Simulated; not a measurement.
## TaN: a changed input and its effect

System: TaN (2 atoms in the cell).
Method of the first run: DFT PBE, scalar-relativistic, plane waves, PAW, no spin polarisation.

The structure derives from an entry of the Crystallography Open Database. Text and figures count atoms from 1; the logs count them from 0 in places.

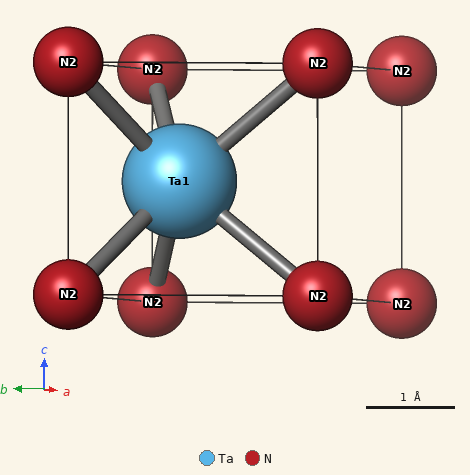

Figure 1. The structure (ball-and-stick view of the cell of the calculation, seen at an oblique angle; atoms are numbered from 1 in the order of the input).

**Input file, the first run**
```yaml
crystal:
  lattice:
    - [2.906, 0.0, 0.0]
    - [-1.453, 2.5166698234, 0.0]
    - [0.0, 0.0, 2.666]
  atoms:
    - { symbol: Ta, position: [0.3333333333, 0.6666666667, 0.5] }
    - { symbol: "N", position: [0.0, 0.0, 0.0] }
basis:
  ecutwfc: 520.0
kpoints:
  mp_grid: { grid: [18, 18, 16] }
hamiltonian:
  xc: pbe
scf:
  occupations: { method: gaussian, width: 0.15 }
output:
  forces: true
  stress: true
  eigenvalues: true
```

Command:
```bash
dft run input.yaml --threads 1 --pin off --max-ram 2048MiB --backend cpu --events-out ev --progress --plain --runs-dir out
```

Hardware: 1 thread of Arm Neoverse V1, 24 GiB of memory available, shared host.

**Output, shortened to warnings, some set-up lines, iterations and results (the first run)**
```
Basis set: ecut = 520 eV, 549 PW (Γ), exchange–correlation on 48×48×40 points (8 copies of the dense FFT grid, shifted against one another)
Symmetry: 12 space group operations
k-points: 333 of 5184 (time reversal used)
Initial density: superposition of atomic densities (neutral atoms: chi_scale 0, normalization atom), corrected by the library's trained network
[...]
SCF iter   1: F=—  HF=-10318.029456 eV  |F-HF|=—  |Δ(HF+E_count)|=         —  Δρ=1.16e-2  dr2=2.01e-2  ethr=1.77e-3  ⟨swp⟩=5.4  Hψ=21639  notcnv=0
SCF iter   2: F=—  HF=-10318.029328 eV  |F-HF|=—  |Δ(HF+E_count)|=   1.28e-4  Δρ=7.44e-3  dr2=1.00e-2  ethr=1.12e-4  ⟨swp⟩=1.0  Hψ=6993  notcnv=0
SCF iter   3: F=—  HF=-10318.027560 eV  |F-HF|=—  |Δ(HF+E_count)|=   1.77e-3  Δρ=1.09e-3  dr2=7.87e-5  ethr=5.56e-5  ⟨swp⟩=2.5  Hψ=6392  notcnv=0
SCF iter   4: F=—  HF=-10318.027592 eV  |F-HF|=—  |Δ(HF+E_count)|=   3.19e-5  Δρ=2.31e-4  dr2=9.37e-6  ethr=4.37e-7  ⟨swp⟩=2.0  Hψ=7241  notcnv=0
SCF iter   5: F=—  HF=-10318.027587 eV  |F-HF|=—  |Δ(HF+E_count)|=   4.55e-6  Δρ=3.99e-5  dr2=1.91e-7  ethr=5.20e-8  ⟨swp⟩=2.0  Hψ=6995  notcnv=0
SCF iter   6: F=-10318.027587 eV  HF=-10318.027587 eV  |F-HF|=3.17e-10  |Δ(HF+E_count)|=   3.75e-8  Δρ=4.35e-6  dr2=1.11e-9  ethr=5.56e-10  ⟨swp⟩=6.2  Hψ=20978  notcnv=0
SCF 1 converged in 6 iterations: F = -10318.027587 eV  dr2 = 1.11e-9
SCF converged after 6 iterations
Free energy (F): -10318.027587 eV
Harris-Foulkes:  -10318.027587 eV  (|F-HF|=3.17e-10)
Internal energy: -10318.026002 eV  (E = F + TS)
E sigma→0 (E₀):  -10318.026795 eV
Entropy (-TS):   -0.001585 eV (-0.793 meV/atom)
Fermi energy:    22.651221 eV
--- Per-component energies (eV) ---
  E_band       = -12.516852
  E_kinetic    = 509.094404
  E_local      = -544.141291  (includes V_loc(G=0)·N_el)
  E_nonlocal   = 61.833420
  E_hartree    = 190.623121
  E_xc         = -282.617835
  E_vxc        = -285.906987  (∫ρ·V_xc dr)
  E_paw        = -8525.862822  (= ΣΔE_a)
  E_vpaw       = -134.643061  (= ΣTr[D̂ρ^β])
  E_aug_tail   = 0.000074  (compensation charges beyond the density's cutoff)
  E_ewald      = -1726.955072
  E_smearing   = -0.001585  (= −TS)
  E_closure    = -0.000000  (closes the sum)
  Σ components = -10318.027587   (vs F -10318.027587, Δ=0.00e0)
--- Forces (eV/Å), atoms counted from 1 ---
  atom   1  Ta    -0.00000000     0.00000000     0.00000000
  atom   2  N      0.00000000     0.00000000     0.00000000
  max |Σ_I F_I| component: 3.70e-16 eV/Å
--- Stress (GPa, compression-positive) ---
       32.364410       0.000000       0.000000
        0.000000      32.364410       0.000000
        0.000000       0.000000      93.385070
  P = ⅓ Tr σ = 52.7046 GPa (527.046 kbar)
```

The input of the second run differs as follows (lines with − go, lines with + come):
```diff
+  dispersion: d3bj
+  mixing: { algorithm: broyden, beta: 0.05, ndim: 16 }
```

Predict how the results change.

The total energies belong to different models, so their difference says nothing on which is more stable or more accurate. The pressure goes from 52.70 to 43.89 GPa. The dispersion correction adds attraction between all atoms, which pulls the cell inwards and lowers the pressure. The SCF takes 10 iterations against 6. On the same kind of shared host the second run took about 1.6 times as long.

**Output, shortened to warnings, some set-up lines, iterations and results (the second run)**
```
Basis set: ecut = 520 eV, 549 PW (Γ), exchange–correlation on 48×48×40 points (8 copies of the dense FFT grid, shifted against one another)
Symmetry: 12 space group operations
k-points: 333 of 5184 (time reversal used)
Initial density: superposition of atomic densities (neutral atoms: chi_scale 0, normalization atom), corrected by the library's trained network
[...]
SCF iter   1: F=—  HF=-10319.061648 eV  |F-HF|=—  |Δ(HF+E_count)|=         —  Δρ=1.16e-2  dr2=2.01e-2  ethr=1.77e-3  ⟨swp⟩=5.4  Hψ=21639  notcnv=0
SCF iter   2: F=—  HF=-10319.061827 eV  |F-HF|=—  |Δ(HF+E_count)|=   1.79e-4  Δρ=1.10e-2  dr2=1.81e-2  ethr=1.12e-4  ⟨swp⟩=1.0  Hψ=6993  notcnv=0  κ⁻¹=1.0e0(r=1)
SCF iter   3: F=—  HF=-10319.060024 eV  |F-HF|=—  |Δ(HF+E_count)|=   1.80e-3  Δρ=4.89e-3  dr2=2.79e-3  ethr=1.01e-4  ⟨swp⟩=2.5  Hψ=5701  notcnv=0  κ⁻¹=8.6e-4(r=2)
SCF iter   4: F=—  HF=-10319.059974 eV  |F-HF|=—  |Δ(HF+E_count)|=   5.00e-5  Δρ=4.24e-3  dr2=2.11e-3  ethr=1.55e-5  ⟨swp⟩=1.0  Hψ=4329  notcnv=0  κ⁻¹=6.0e-4(r=3)
SCF iter   5: F=—  HF=-10319.059772 eV  |F-HF|=—  |Δ(HF+E_count)|=   2.02e-4  Δρ=6.54e-4  dr2=6.45e-5  ethr=1.17e-5  ⟨swp⟩=2.7  Hψ=6816  notcnv=0  κ⁻¹=3.7e-6(r=4)
SCF iter   6: F=—  HF=-10319.059762 eV  |F-HF|=—  |Δ(HF+E_count)|=   1.05e-5  Δρ=5.81e-4  dr2=3.94e-5  ethr=3.58e-7  ⟨swp⟩=2.3  Hψ=5661  notcnv=0  κ⁻¹=3.7e-6(r=5)
SCF iter   7: F=—  HF=-10319.059762 eV  |F-HF|=—  |Δ(HF+E_count)|=   2.41e-7  Δρ=1.19e-4  dr2=1.89e-6  ethr=2.19e-7  ⟨swp⟩=2.8  Hψ=7328  notcnv=0  κ⁻¹=8.8e-8(r=6)
SCF iter   8: F=—  HF=-10319.059762 eV  |F-HF|=—  |Δ(HF+E_count)|=   4.05e-9  Δρ=1.18e-4  dr2=1.85e-6  ethr=1.05e-8  ⟨swp⟩=1.0  Hψ=4329  notcnv=0  κ⁻¹=2.9e-9(r=7)
SCF iter   9: F=—  HF=-10319.059762 eV  |F-HF|=—  |Δ(HF+E_count)|=   1.49e-7  Δρ=1.11e-4  dr2=1.76e-6  ethr=1.03e-8  ⟨swp⟩=1.0  Hψ=4329  notcnv=0  κ⁻¹=2.7e-9(r=8)
SCF iter  10: F=-10319.059762 eV  HF=-10319.059762 eV  |F-HF|=1.41e-9  |Δ(HF+E_count)|=   2.38e-7  Δρ=1.25e-5  dr2=1.42e-8  ethr=5.56e-10  ⟨swp⟩=3.5  Hψ=17954  notcnv=0
SCF 1 converged in 10 iterations: F = -10319.059762 eV  dr2 = 1.42e-8
SCF converged after 10 iterations
Stability not checked: this state was not tested for a lower state beside it, because the mixer in use, unlike msr1, does not test its closes by its own steps (another_mixer; see scf.mixing.algorithm and scf.lower_state_search)
Free energy (F): -10319.059762 eV
Harris-Foulkes:  -10319.059762 eV  (|F-HF|=1.41e-9)
Internal energy: -10319.058177 eV  (E = F + TS)
E sigma→0 (E₀):  -10319.058969 eV
Entropy (-TS):   -0.001585 eV (-0.793 meV/atom)
Fermi energy:    22.651244 eV
--- Per-component energies (eV) ---
  E_band       = -12.516647
  E_kinetic    = 509.094391
  E_local      = -544.141209  (includes V_loc(G=0)·N_el)
  E_nonlocal   = 61.833499
  E_hartree    = 190.622963
  E_xc         = -282.617831
  E_vxc        = -285.906989  (∫ρ·V_xc dr)
  E_paw        = -8525.862815  (= ΣΔE_a)
  E_vpaw       = -134.643330  (= ΣTr[D̂ρ^β])
  E_aug_tail   = 0.000074  (compensation charges beyond the density's cutoff)
  E_ewald      = -1726.955072
  E_disp       = -1.032175  (pairwise vdW)
  E_smearing   = -0.001585  (= −TS)
  E_closure    = 0.000000  (closes the sum)
  Σ components = -10319.059762   (vs F -10319.059762, Δ=0.00e0)
--- Forces (eV/Å), atoms counted from 1 ---
  atom   1  Ta     0.00000000     0.00000000     0.00000000
  atom   2  N      0.00000000     0.00000000     0.00000000
  max |Σ_I F_I| component: 4.44e-16 eV/Å
--- Stress (GPa, compression-positive) ---
       23.544426       0.000000       0.000000
        0.000000      23.544426       0.000000
        0.000000       0.000000      84.572411
  P = ⅓ Tr σ = 43.8871 GPa (438.871 kbar)
```

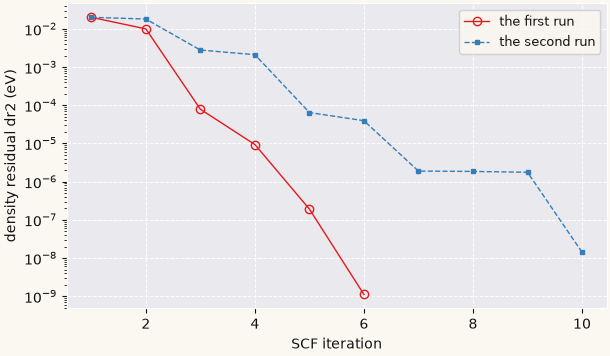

Figure 2. Convergence of the two runs: density residual dr2 against the SCF iteration. The first run takes 6 iterations in all, and the second run takes 10.

**The two runs side by side**

| quantity | the first run | the second run |
| --- | --- | --- |
| outcome | converged | converged |
| free energy per atom (eV) | −5159.0138 | −5159.5299 |
| energy per atom, smearing taken to zero (eV) | −5159.0134 | −5159.5295 |
| gap on the mesh (eV) | 0.00 | 0.00 |
| pressure (GPa) | 52.70 | 43.89 |
| largest force (eV/Å) | 0.000 | 0.000 |
| SCF iterations | 6 | 10 |
| irreducible k-points | 333 | 333 |
| plane waves at Γ | 549 | 549 |
| wall time (shared host) | 9.2 s | 15 s |

For both runs: Spin–orbit coupling is left out, which matters for Ta.
